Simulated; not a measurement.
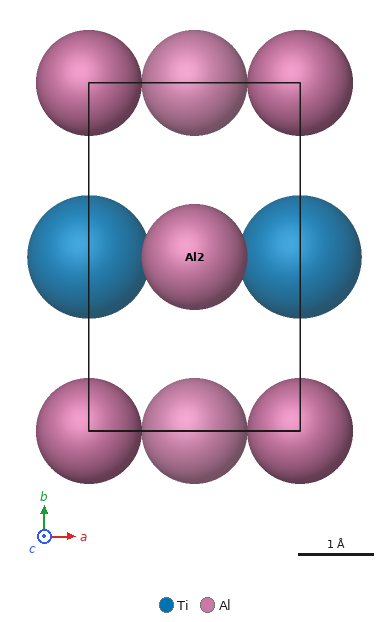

Fig. 1: The structure (spheres-only view of the cell of the calculation, along the c axis; atoms are numbered from 1 in the order of the input).

**What a change does: single-point calculation on TiAl3**

System: TiAl3 (4 atoms in the cell).
Method of run 1: DFT r2SCAN, scalar-relativistic, plane waves, PAW, no spin polarisation.

The structure derives from a Materials Project entry. Text and figures count atoms from 1; the logs count them from 0 in places.

## The input, run 1
```yaml
crystal:
  lattice:
    - [2.839677, 0.0, 0.0]
    - [0.0, 4.681264, 0.0]
    - [0.0, 0.0, 4.900742]
  atoms:
    - { symbol: Ti, position: [0.0, 0.5, 0.165916] }
    - { symbol: Al, position: [0.5, 0.5, 0.667271] }
    - { symbol: Al, position: [0.5, 0.0, 0.330912] }
    - { symbol: Al, position: [0.0, 0.0, 0.8359] }
basis:
  ecutwfc: 500
kpoints:
  mp_grid: { grid: [6, 4, 4] }
hamiltonian:
  xc: r2scan
scf:
  occupations: { method: gaussian, width: 0.1 }
output:
  forces: true
  stress: true
  eigenvalues: true
```

Command:
```bash
dft run input.yaml --threads 1 --pin off --max-ram 2560MiB --backend cpu --events-out ev --progress --plain --runs-dir out
```

Hardware: 1 thread of Intel Xeon @ 2.50GHz (Skylake/Cascade Lake), 189 GiB of memory available, shared host.

## Output, shortened to warnings, some set-up lines, iterations and results (run 1)
```
Basis set: ecut = 500 eV, 1651 PW (Γ), exchange–correlation on 96×144×144 points (64 copies of the dense FFT grid, shifted against one another)
Symmetry: 4 space group operations
k-points: 36 of 96 (time reversal used)
Initial density: superposition of atomic densities (neutral atoms: chi_scale 0, normalization atom), corrected by the library's trained network
[...]
SCF iter   1: F=—  HF=-4126.638342 eV  |F-HF|=—  |Δ(HF+E_count)|=         —  Δρ=1.07e-2  dr2=1.02e-1  dr2_τ=2.38e-2  ethr=1.77e-3  ⟨swp⟩=5.8  Hψ=3205  notcnv=0
SCF iter   2: F=—  HF=-4126.677661 eV  |F-HF|=—  |Δ(HF+E_count)|=   3.93e-2  Δρ=5.09e-3  dr2=2.90e-2  dr2_τ=2.75e-3  ethr=4.84e-4  ⟨swp⟩=2.3  Hψ=1301  notcnv=0  defer=3
SCF iter   3: F=—  HF=-4126.675521 eV  |F-HF|=—  |Δ(HF+E_count)|=   2.14e-3  Δρ=2.50e-3  dr2=4.94e-3  dr2_τ=8.62e-5  ethr=1.38e-4  ⟨swp⟩=2.0  Hψ=730  notcnv=0  defer=3
SCF iter   4: F=—  HF=-4126.674981 eV  |F-HF|=—  |Δ(HF+E_count)|=   5.40e-4  Δρ=2.98e-4  dr2=7.57e-5  dr2_τ=7.43e-6  ethr=2.35e-5  ⟨swp⟩=2.6  Hψ=753  notcnv=0  defer=3
SCF iter   5: F=—  HF=-4126.674979 eV  |F-HF|=—  |Δ(HF+E_count)|=   2.13e-6  Δρ=9.75e-5  dr2=7.22e-6  dr2_τ=4.24e-7  ethr=3.60e-7  ⟨swp⟩=2.3  Hψ=894  notcnv=0  defer=3
SCF iter   6: F=—  HF=-4126.674978 eV  |F-HF|=—  |Δ(HF+E_count)|=   8.03e-7  Δρ=2.41e-5  dr2=5.64e-7  dr2_τ=2.37e-8  ethr=3.44e-8  ⟨swp⟩=2.3  Hψ=748  notcnv=0  defer=3
SCF iter   7: F=-4126.674978 eV  HF=-4126.674978 eV  |F-HF|=1.06e-8  |Δ(HF+E_count)|=   6.17e-8  Δρ=4.34e-6  dr2=1.65e-8  dr2_τ=7.19e-10  ethr=4.76e-10  ⟨swp⟩=5.3  Hψ=2379  …
SCF 1 converged in 7 iterations: F = -4126.674978 eV  dr2 = 1.65e-8
SCF converged after 7 iterations
Free energy (F): -4126.674978 eV
Harris-Foulkes:  -4126.674978 eV  (|F-HF|=1.06e-8)
Internal energy: -4126.660383 eV  (E = F + TS)
E sigma→0 (E₀):  -4126.667681 eV
Entropy (-TS):   -0.014595 eV (-3.649 meV/atom)
Fermi energy:    9.465669 eV
--- Per-component energies (eV) ---
  E_band       = -173.131601
  E_kinetic    = 342.647421
  E_local      = -1286.946012  (includes V_loc(G=0)·N_el)
  E_nonlocal   = 37.025216
  E_hartree    = 569.651062
  E_xc         = -203.574806
  E_vxc        = -226.858245  (∫ρ·V_xc dr)
  E_paw        = -2476.610225  (= ΣΔE_a)
  E_vpaw       = -191.057281  (= ΣTr[D̂ρ^β])
  E_aug_tail   = 0.000090  (compensation charges beyond the density's cutoff)
  E_vtau       = 12.759610  (kinetic-family band-sum trace: ∫τ·v_τ [+ j·A + Jᵃ·Aᵃ] dr)
  E_ewald      = -1108.419348
  E_core_change = -0.433781  (= ΣΔE_core)
  E_smearing   = -0.014595  (= −TS)
  E_closure    = 0.000000  (closes the sum)
  Σ components = -4126.674978   (vs F -4126.674978, Δ=0.00e0)
--- Forces (eV/Å), atoms counted from 1 ---
  atom   1  Ti     0.00000000     0.00000000    -0.02191488
  atom   2  Al     0.00000000     0.00000000    -0.03520324
  atom   3  Al     0.00000000     0.00000000    -0.00481818
  atom   4  Al     0.00000000     0.00000000     0.06189432
  max |Σ_I F_I| component: 4.20e-5 eV/Å
--- Stress (GPa, compression-positive) ---
       -3.600679       0.000000       0.000000
        0.000000      -2.512936       0.000000
        0.000000       0.000000      -0.470391
  P = ⅓ Tr σ = -2.1947 GPa (-21.947 kbar)
```

The input of run 2 differs as follows (lines with − go, lines with + come):
```diff
-  mp_grid: { grid: [6, 4, 4] }
+  mp_grid: { grid: [14, 10, 10] }
+  populations: true
+  write_density: true
+  write_potential: true
+  elf: true
+  volumetric_format: npy
```

Predict how the results change.

The free energy of run 2 is 7.7 meV per atom higher, which measures how much it depends on this numerical setting. The largest force goes from 0.062 to 0.040 eV/Å. The number of SCF iterations is the same. The irreducible k-points go from 36 to 288. On the same kind of shared host run 2 took about 9.1 times as long.

## Output, shortened to warnings, some set-up lines, iterations and results (run 2)
```
Basis set: ecut = 500 eV, 1651 PW (Γ), exchange–correlation on 96×144×144 points (64 copies of the dense FFT grid, shifted against one another)
Symmetry: 4 space group operations
k-points: 288 of 1400 (time reversal used)
Initial density: superposition of atomic densities (neutral atoms: chi_scale 0, normalization atom), corrected by the library's trained network
[...]
SCF iter   1: F=—  HF=-4126.608883 eV  |F-HF|=—  |Δ(HF+E_count)|=         —  Δρ=1.09e-2  dr2=1.12e-1  dr2_τ=2.39e-2  ethr=1.77e-3  ⟨swp⟩=5.6  Hψ=25432  notcnv=0
SCF iter   2: F=—  HF=-4126.646897 eV  |F-HF|=—  |Δ(HF+E_count)|=   3.80e-2  Δρ=5.09e-3  dr2=2.82e-2  dr2_τ=2.90e-3  ethr=5.35e-4  ⟨swp⟩=2.9  Hψ=10786  notcnv=0  defer=31
SCF iter   3: F=—  HF=-4126.644688 eV  |F-HF|=—  |Δ(HF+E_count)|=   2.21e-3  Δρ=2.48e-3  dr2=5.22e-3  dr2_τ=8.72e-5  ethr=1.34e-4  ⟨swp⟩=2.0  Hψ=6031  notcnv=0  defer=31
SCF iter   4: F=—  HF=-4126.644049 eV  |F-HF|=—  |Δ(HF+E_count)|=   6.39e-4  Δρ=2.92e-4  dr2=6.96e-5  dr2_τ=5.62e-6  ethr=2.49e-5  ⟨swp⟩=2.5  Hψ=6044  notcnv=0  defer=31
SCF iter   5: F=—  HF=-4126.644041 eV  |F-HF|=—  |Δ(HF+E_count)|=   7.99e-6  Δρ=8.76e-5  dr2=5.34e-6  dr2_τ=3.40e-7  ethr=3.31e-7  ⟨swp⟩=2.3  Hψ=7107  notcnv=0  defer=31
SCF iter   6: F=—  HF=-4126.644040 eV  |F-HF|=—  |Δ(HF+E_count)|=   8.02e-7  Δρ=1.98e-5  dr2=3.46e-7  dr2_τ=1.65e-8  ethr=2.54e-8  ⟨swp⟩=2.4  Hψ=5956  notcnv=0  defer=31
SCF iter   7: F=-4126.644040 eV  HF=-4126.644040 eV  |F-HF|=1.46e-8  |Δ(HF+E_count)|=   3.75e-8  Δρ=4.21e-6  dr2=1.87e-8  dr2_τ=6.81e-10  ethr=4.76e-10  ⟨swp⟩=8.9  Hψ=26756  …
SCF 1 converged in 7 iterations: F = -4126.644040 eV  dr2 = 1.87e-8
SCF converged after 7 iterations
Free energy (F): -4126.644040 eV
Harris-Foulkes:  -4126.644040 eV  (|F-HF|=1.46e-8)
Internal energy: -4126.631157 eV  (E = F + TS)
E sigma→0 (E₀):  -4126.637599 eV
Entropy (-TS):   -0.012884 eV (-3.221 meV/atom)
Fermi energy:    9.362756 eV
--- Per-component energies (eV) ---
  E_band       = -173.121307
  E_kinetic    = 342.702605
  E_local      = -1287.007994  (includes V_loc(G=0)·N_el)
  E_nonlocal   = 37.083967
  E_hartree    = 569.647565
  E_xc         = -203.567264
  E_vxc        = -226.852971  (∫ρ·V_xc dr)
  E_paw        = -2476.636997  (= ΣΔE_a)
  E_vpaw       = -191.100196  (= ΣTr[D̂ρ^β])
  E_aug_tail   = 0.000090  (compensation charges beyond the density's cutoff)
  E_vtau       = 12.763636  (kinetic-family band-sum trace: ∫τ·v_τ [+ j·A + Jᵃ·Aᵃ] dr)
  E_ewald      = -1108.419348
  E_core_change = -0.433781  (= ΣΔE_core)
  E_smearing   = -0.012884  (= −TS)
  E_closure    = 0.000000  (closes the sum)
  Σ components = -4126.644040   (vs F -4126.644040, Δ=0.00e0)
--- Forces (eV/Å), atoms counted from 1 ---
  atom   1  Ti     0.00000000     0.00000000    -0.01757233
  atom   2  Al     0.00000000     0.00000000    -0.01961501
  atom   3  Al     0.00000000     0.00000000     0.04021279
  atom   4  Al     0.00000000     0.00000000    -0.00305697
  max |Σ_I F_I| component: 3.15e-5 eV/Å
--- Stress (GPa, compression-positive) ---
       -3.671998       0.000000       0.000000
        0.000000      -1.590378       0.000000
        0.000000       0.000000      -1.248017
  P = ⅓ Tr σ = -2.1701 GPa (-21.701 kbar)
--- Löwdin populations: 4 sites ---
  site symbol       q [e]
     0     Ti     11.4561
     1     Al      3.1727
     2     Al      3.1791
     3     Al      2.9902
  spilling = 0.009615 (of n_electrons = 21.000000)
```

## The two runs side by side

| quantity | run 1 | run 2 |
| --- | --- | --- |
| outcome | converged | converged |
| free energy per atom (eV) | −1031.6687 | −1031.6610 |
| energy per atom, smearing taken to zero (eV) | −1031.6669 | −1031.6594 |
| gap on the mesh (eV) | 0.00 | 0.00 |
| pressure (GPa) | −2.19 | −2.17 |
| largest force (eV/Å) | 0.062 | 0.040 |
| SCF iterations | 7 | 7 |
| irreducible k-points | 36 | 288 |
| plane waves at Γ | 1651 | 1651 |
| wall time (shared host) | 16 s | 2.4 min |
